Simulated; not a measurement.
Read the following structure.

```xyz
20
Lattice="6.4119 0.0000 0.0000 0.0000 6.4119 0.0000 0.0000 0.0000 9.2452" Properties=species:S:1:pos:R:3 pbc="T T T"
K     3.2060    3.2060    0.0000
Rb    3.2060    0.0000    2.3113
Rb    0.0000    3.2060    2.3113
Sc    0.0000    0.0000    0.0000
F     0.0000    0.0000    2.0383
F     3.2060    3.2060    2.5843
F     1.0313    1.7562    0.0000
F     4.6558    1.0313    0.0000
F     5.3806    4.6558    0.0000
F     1.7562    5.3806    0.0000
K     0.0000    0.0000    4.6226
Rb    0.0000    3.2060    6.9339
Rb    3.2060    0.0000    6.9339
Sc    3.2060    3.2060    4.6226
F     3.2060    3.2060    6.6609
F     0.0000    0.0000    7.2069
F     4.2373    4.9621    4.6226
F     1.4498    4.2373    4.6226
F     2.1747    1.4498    4.6226
F     4.9621    2.1747    4.6226
```

Q: Before looking at a picture, describe the arrangement of atoms.

A: The structure is one of KRb$_{2}$ScF$_{6}$. It belongs to space group I4/m (No. 87) and has a body-centred tetragonal lattice. There are 20 atoms in the cell: 2 K, 4 Rb, 2 Sc, 12 F. Neighbours within bonding distance: K 6, Rb 8, Sc 6 and F 4 to 6 (mean 4.7).

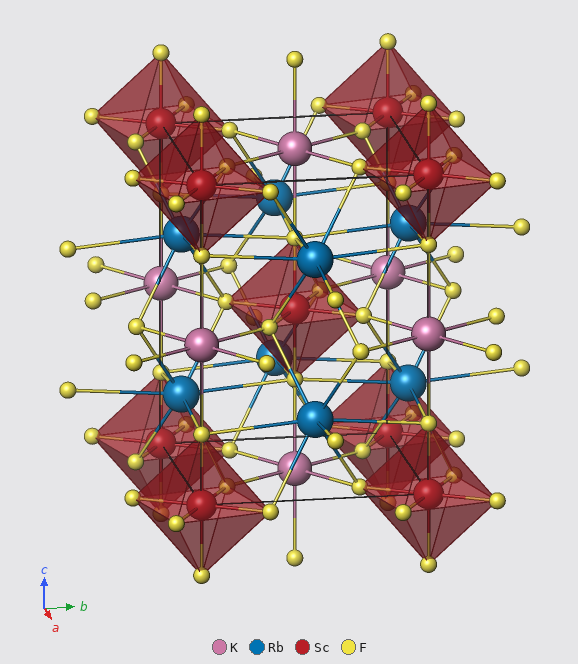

The crystal in a polyhedral representation, seen slightly off an axis. The lines enclose the conventional unit cell; boundary atoms appear with their images. Some neighbours outside the box are added. Colours: potassium pink, rubidium blue, scandium red, fluorine yellow.

The initial geometry was a measured structure from the Crystallography Open Database. The geometry comes from a coarse first relaxation with the program, DFT PBE, scalar-relativistic, plane waves, PAW.

Cost: the PBE cell relaxation behind this (10 atoms in its input) took 55 s of wall time on one thread of Arm Neoverse V2, with a peak memory of 0.49 GiB. The command was `dft run input.yaml --threads 1 --pin off --max-ram 2560MiB --backend cpu --events-out ev --progress --plain --runs-dir out`. The host was shared with other jobs. The program was a development build.
